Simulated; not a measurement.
# Fermi surface of SbAs (R-3m)

```
CELL_PARAMETERS angstrom
2.01275 1.16206 3.61233
-2.01275 1.16206 3.61233
0.00000 -2.32412 3.61233
ATOMIC_POSITIONS crystal
Sb 0.50000 0.50000 0.50000
As 0.00000 0.00000 0.00000
```

Level of theory: DFT PBE, scalar-relativistic, plane waves, PAW; levels and slopes on a dense k mesh at the converged density. No spin polarisation. k mesh for the levels: 18×18×18. The geometry was not relaxed.

Part 1: The sheets

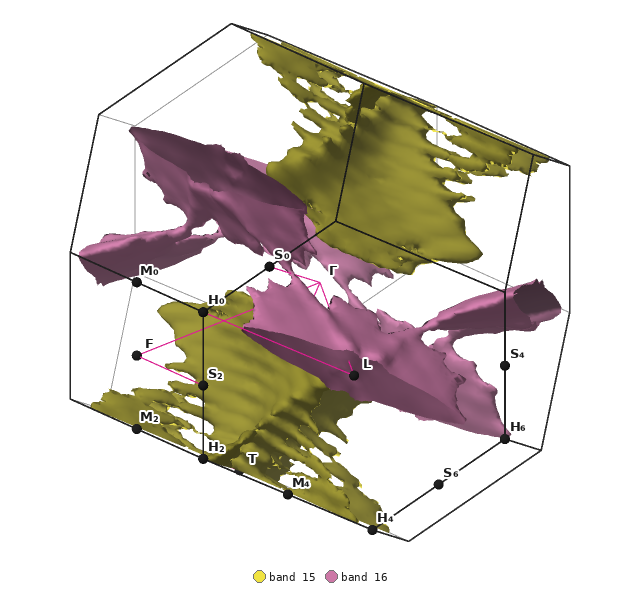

Fermi surface of this crystal. Each colour is one band. The brighter face of a sheet looks towards empty states.

> Describe the Fermi surface sheet by sheet.

Two bands cross the Fermi level; this is a three-dimensional metal. Band 17 ends within 2 meV of the level without crossing it.

Band 15: one hole pocket centred at T (4.4 % of the zone).
Band 16: an open electron network that joins neighbouring zones in all directions (4.5 % of the zone).
A pocket cut by a face of the zone is counted once with the part on the opposite face.
The shape of the surface of band 16 changes its kind within 0.06 eV of this level, so small parts may appear, vanish, join or separate.

Part 2: Weight on the atoms

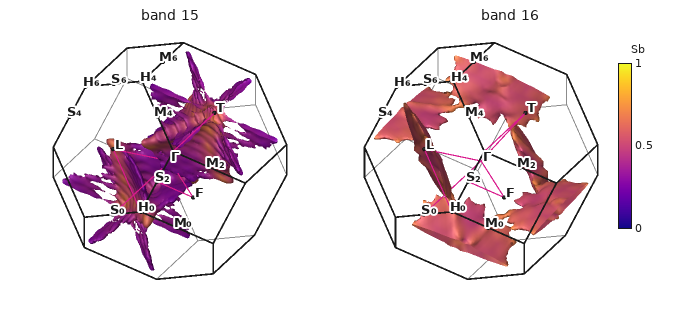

Fermi surface of this crystal, coloured by the weight of the states on Sb (Voronoi cells).

> How much Sb character do the sheets have, and what else?

Band 15: As (61 %) and Sb (39 %). Band 16: Sb (59 %) and As (41 %).

Part 3: Speeds

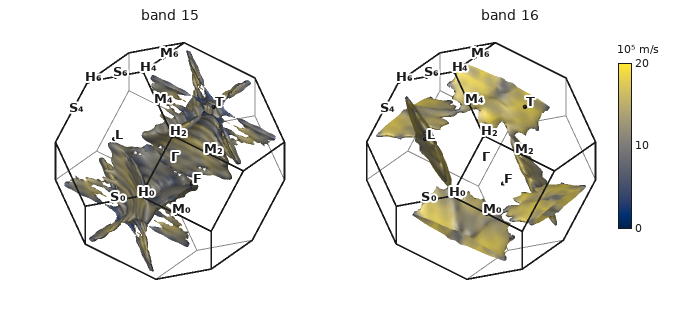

Fermi surface of this crystal, coloured by the Fermi speed.

> How fast are the electrons on each sheet?

Band 15: 6.1 to 15 × 10⁵ m/s over most of the sheet, 12 × 10⁵ m/s on average over states. Band 16: 10 to 18 × 10⁵ m/s over most of the sheet, 14 × 10⁵ m/s on average over states.

> Which of these bands adds most to the density of states at the Fermi level?

Band 15, with 0.65 of 1.1 states/eV per cell.

Part 4: Cuts and bands

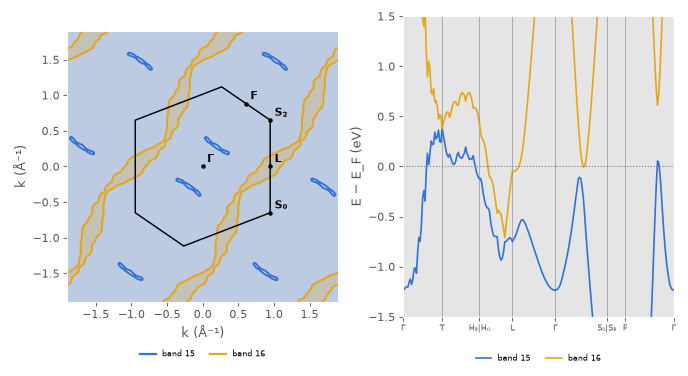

This crystal: cut through the Fermi surface in the plane through Γ, L and F, filled states shaded, and the bands that cross the Fermi level.

> For each band, read its level at the labelled points (eV from the Fermi level).

```
   band      Γ      T      L      F
band 15  −1.24  +0.38  −0.75  below
band 16  above  +0.38  −0.05  above
```

Negative values are filled states; "above" and "below" lie outside the plotted window.

Spin-orbit coupling is left out; with Sb it can split, shift or remove sheets. A band edge lies within 0.03 eV of the Fermi level, so pockets and density of states there aren't settled. The mesh is coarse (steps of 0.11 Å⁻¹). Necks and pockets thinner than about two mesh steps aren't resolved, so separate pockets may in truth be joined.

Time for the whole run: 40 s on 1 thread of Arm Neoverse V1, on a shared host, peak memory 0.55 GiB.
